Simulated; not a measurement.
**Single-point calculation of CrSe (part 1 of 3)**

System: CrSe (4 atoms in the cell).
Method: DFT LDA+U+J, scalar-relativistic, plane waves, PAW, U = 8 eV, J = 0.7 eV on Cr atom 1 d; U = 8 eV, J = 0.7 eV on Cr atom 2 d, spin-polarised.

The structure derives from an entry of the Crystallography Open Database. It belongs to a series of runs on one base structure; here: ferrimagnetic site moments held. Figures and captions count atoms from 1; the log counts them from 0 in places.

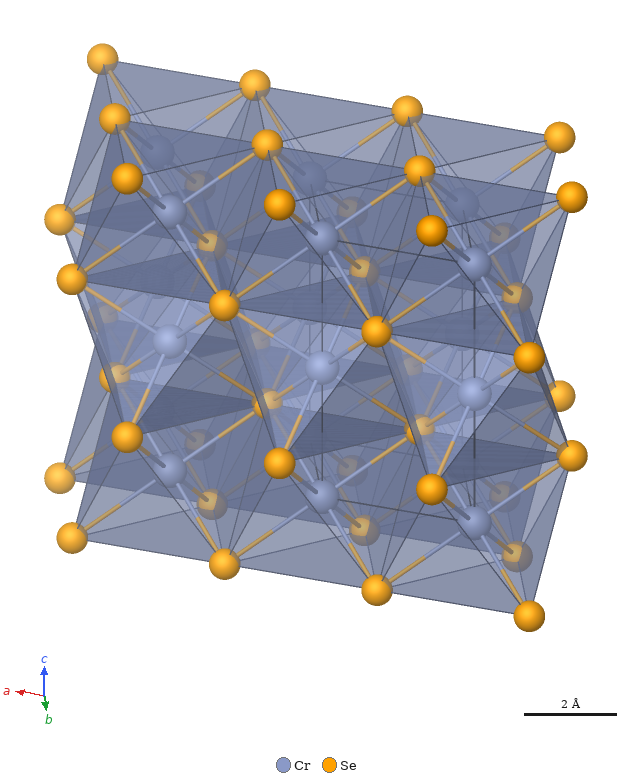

Fig. 1: The structure (polyhedral view of the cell of the calculation, repeated 2 × 1 × 1, seen at an oblique angle; polyhedra are completed across the faces of the cell).

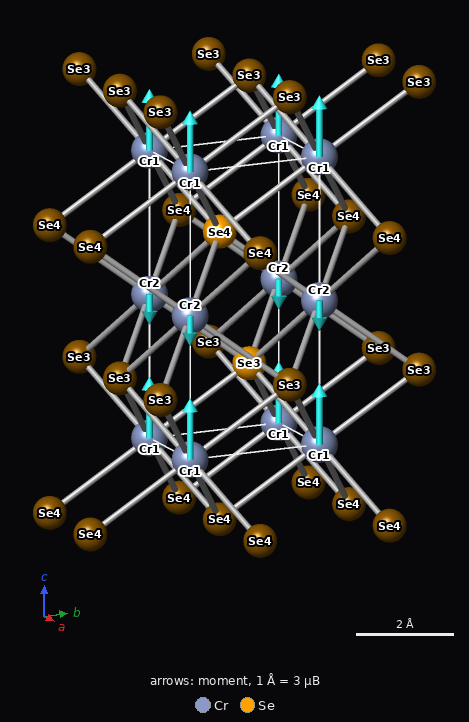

Fig. 2: Magnetic moments of the sites as teal arrows (ball-and-stick view of the cell of the calculation, seen slightly off an axis; neighbours outside the cell are drawn fainter; atoms are numbered from 1 in the order of the input); small moments hardly show. The run is collinear, so the axis drawn is arbitrary. Site moments: Cr1 (3.86 μB); Cr2 (−1.93 μB); Se3, Se4 (−0.09 μB). They are counted near the atoms and needn't add up to the moment of the cell.

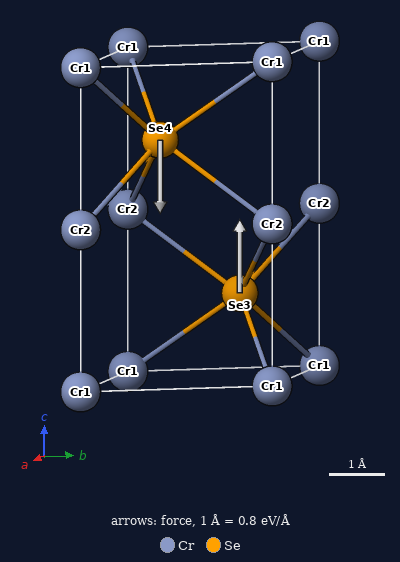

Fig. 3: Forces on the atoms as white arrows (ball-and-stick view of the cell of the calculation, seen slightly off an axis; atoms are numbered from 1 in the order of the input). The largest act on Se3, Se4 (1.11 eV/Å). The geometry is not a stationary point of this energy.

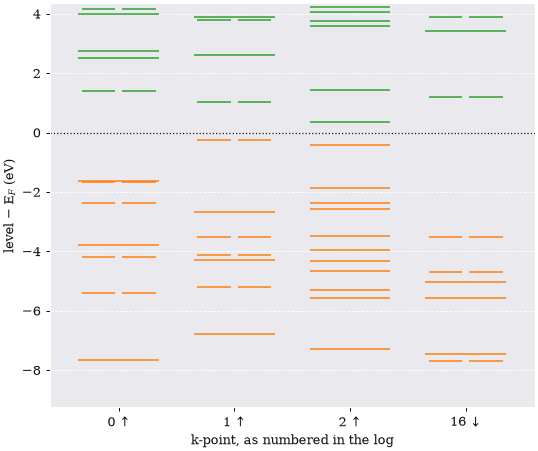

Fig. 4: Kohn–Sham levels near the Fermi level (dotted) at the few k-points that the log prints; levels within 0.02 eV of each other stand side by side. The system is metallic on the full mesh.

The input and output of the run follow.

**The input**
```yaml
crystal:
  lattice:
    - [3.68400121, 0.0, 0.0]
    - [-1.84200061, 3.19043864, 0.0]
    - [0.0, 0.0, 6.01900027]
  atoms:
    - { symbol: Cr, position: [0.0, 0.0, 0.0], spin: 3.86 }
    - { symbol: Cr, position: [0.0, 0.0, 0.5], spin: -1.93 }
    - { symbol: Se, position: [0.3333333333, 0.6666666667, 0.25] }
    - { symbol: Se, position: [0.6666666667, 0.3333333333, 0.75] }
basis:
  ecutwfc: 420
  ecutrho_ratio: 4
kpoints:
  mp_grid: { grid: [6, 6, 3] }
hamiltonian:
  xc: lda
  hubbard:
    sites:
      - { site: 0, l: d, u: 8.0, j: 0.7 }
      - { site: 1, l: d, u: 8.0, j: 0.7 }
scf:
  occupations: { method: gaussian, width: 0.05 }
  lower_state_search: "off"
  max_iter: 150
output:
  forces: true
  stress: true
  eigenvalues: true
  populations: true
  hubbard: { sites: [{ site: 0, l: d }, { site: 1, l: d }] }
magnetization:
  spin_polarized: true
  spin_locking: { lock_spins: true }
```

Run as:
```bash
dft run input.yaml --threads 2 --pin off --max-ram 3072MiB --backend cpu --events-out ev --progress --plain --runs-dir out
```

**Output**
```
Warning: output.stress: scf.convergence.dr2_threshold = 1e-7 eV (the SCF's general default) is looser than the 4e-10 eV advised for a printed stress (1e-10 eV for each atom of the cell: 4). What an SCF threshold leaves in a stress goes as its square root, and in the free energy as the threshold itself, and one threshold admits the most on a small cell: of the crystals measured, under no hybrid functional and no lock of the moments, on runs that ended without the residual-converged pass, on stresses that held no estimate of that error, the worst erred by over 100 MPa in a component at 1e-7 eV an atom and by under 5 at 1e-10. Set scf.convergence.dr2_threshold to 4e-10 eV or tighter. The threshold is an SCF's pass mark: one that does not reach it within its budget of iterations ends unconverged, or closes short of it on a stop that the run arms, and scf.convergence.dr2_threshold's page says what that costs each kind of run
Warning: output.stress: the lock of the moments that magnetization.spin_locking holds to the close lets an SCF meet its threshold on dr2 anywhere within the lock's freeze window, and the stress can move with the moments there: no threshold on dr2 bounds that. The window is the square root of the freeze energy over magnetization.spin_locking.lambda. Set magnetization.spin_locking.freeze_energy_tol to 1e-7 of magnetization.spin_locking.lambda or tighter (1e-7 eV at magnetization.spin_locking.lambda's default), and hold the SCF's own gates tight with it: the threshold on dr2 and, on a non-collinear run, whose gate on the magnetisation can be let go, scf.convergence.magnetization_residual_energy_tol, under 2e-7 eV over the cell's volume in cubic angstroms (a run under these bars is not thereby shown to hold its stress)
Cr: projections on atomic orbitals take those of the free atom [Ne] 3s2 3p6 3d5 4s1, of charge +0.00 (hamiltonian.pseudopotentials.projection_atoms); the dataset's partial waves leave at most 7.0e-7 of an orbital's norm unspanned inside its sphere
Se: projections on atomic orbitals take those of the free atom [Ar] 3d10 4s2 4p4, of charge +0.00 (hamiltonian.pseudopotentials.projection_atoms); the dataset's partial waves leave at most 2.3e-6 of an orbital's norm unspanned inside its sphere
Engine: dft, aarch64-unknown-linux-gnu
Pseudopotentials: kind: paw
Pseudopotential: Cr, paw, valence charge 14, recommended cutoff 420 eV (normal), Cr.paw
Pseudopotential: Se, paw, valence charge 16, recommended cutoff 420 eV (normal), Se.paw
Functional definition: SPW92
  exchange = slater_x
  correlation = pw_c
Crystal: 4 atoms, lattice volume = 70.745 Å³
Basis set: ecut = 420 eV, 1389 PW (Γ)
Bands: 40, of which v1, the nominal top of the filled ones, is band 30 counted from 1 (29 counted from 0)
Symmetry: 12 space group operations
Space group: P-3m1 (ITA 164), of the structure as read, at distance tolerance 4.1e-5 Å
Magnetic group: BNS 164.85 (UNI 1315), of the structure as read, at distance tolerance 4.1e-5 Å
k-points: 17 of 108
Non-local potential: Cr, projectors of the file, l = 0: 3, l = 1: 2, l = 2: 3, l = 3: 1
Non-local potential: Se, projectors of the file, l = 0: 2, l = 1: 2, l = 2: 3, l = 3: 1
PAW form: soft (Blöchl's): semilocal exchange-correlation on the pseudo side does not see the compensation charge
PAW frozen core: Cr, regenerated for the run's functional, and the local potential with it (the file was generated under x = pbe(κ = 0.804, μ = 0.2195149727645171), c = pbe(β = 0.06672455060314922))
PAW frozen core: Se, regenerated for the run's functional, and the local potential with it (the file was generated under x = pbe(κ = 0.804, μ = 0.2195149727645171), c = pbe(β = 0.06672455060314922))
PAW one-centre angular grid: Cr, 590 points (default); XC on 64 Gauss nodes
PAW one-centre angular grid: Se, 590 points (default); XC on 64 Gauss nodes
Initial density: superposition of atomic densities (chi_scale 0.1, normalization cell, long waves kept (reshape's long-wave potential 0.00 eV rms))
Starting moments: Σ|m| = 5.79 μB on 2 of 4 sites
Initial wavefunctions: pseudopotential atomic-orbital guess
Functional: x = slater, c = lda
```

Cost: the run behind this (4 atoms in its input) took 14 s on 2 threads of Arm Neoverse V2, with a peak memory of 0.43 GiB. The host was shared, so the time is rough. The program was a development build.
